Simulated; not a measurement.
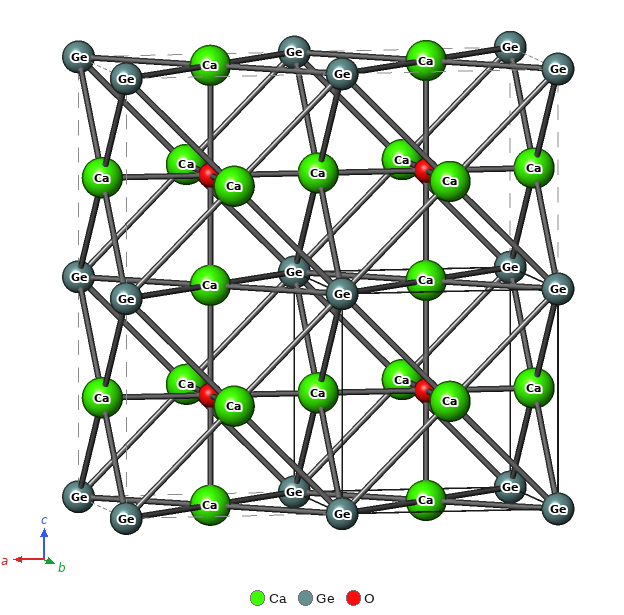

Ball-and-stick representation of a periodic structure, projected from a general direction. A 2×1×2 array of cells is drawn; the conventional unit cell has the solid edges.

State composition, symmetry and coordination.

- It has the composition Ca₃GeO.
- Its lattice is primitive cubic, its space group Pm-3m (No. 221).
- It adopts the structure known as cubic antiperovskite.
- Counting shared atoms by their share gives 3 Ca, 1 Ge, 1 O, or 5 atoms.
- The Ca atoms are each bonded to four Ge and two O in a distorted octahedral arrangement. Ge bonds to twelve Ca in a cuboctahedral arrangement. O bonds to six Ca in an octahedral arrangement.
- The bonds build a three-dimensional framework.

It goes back to a structure as deposited in the Crystallography Open Database. Earlier steps of the study may have refined or changed the cell and positions. The program was used for an electronic-structure calculation on it.

At this level of theory the cell isn't at rest (stretched, at -5 GPa), so its distances can differ from those at equilibrium, the more so the softer the solid.

Time and hardware: the LDA single point behind this (5 atoms in its input) needed 5.2 s of wall time on one thread (processor not recorded). Launch command: `dft run input.yaml --threads 1 --pin off --max-ram 1228MiB --backend cpu --events-out ev --progress --plain --runs-dir out`. The program was a development build.
